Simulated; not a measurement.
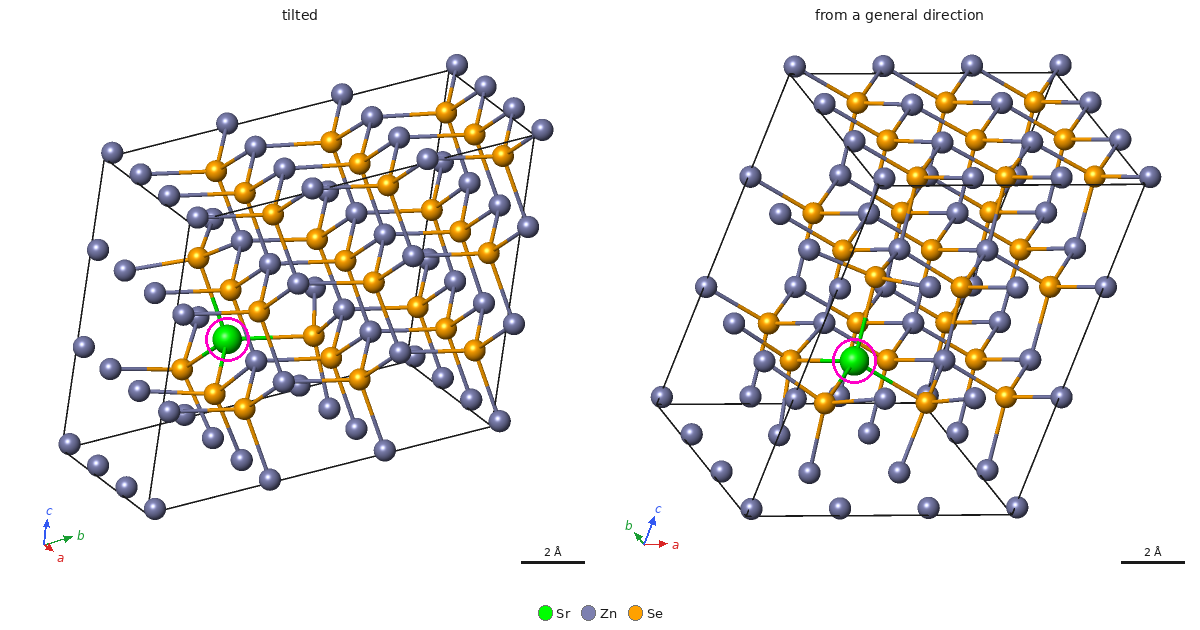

A ball-and-stick rendering, viewed slightly off an axis and from a general direction. One supercell is framed, with atoms on its boundary repeated. The host is ZnSe, in a cell of 54 sites, and the cell is neutral. A ring marks the defect's site.

### Identify the point defect.

Strontium on a zinc site (a substitutional impurity). It is bonded to four Se in a tetrahedral arrangement at about 2.8 Å.

The atoms were relaxed in the host's cell with DFT PBE, scalar-relativistic, plane waves, PAW.

Cost: the PBE relaxation behind this (54 atoms in its input) needed 3.3 min on 8 threads of Arm Neoverse V1, with a peak memory of 7.5 GiB. The machine was shared, so the time is rough. The program was a development build.
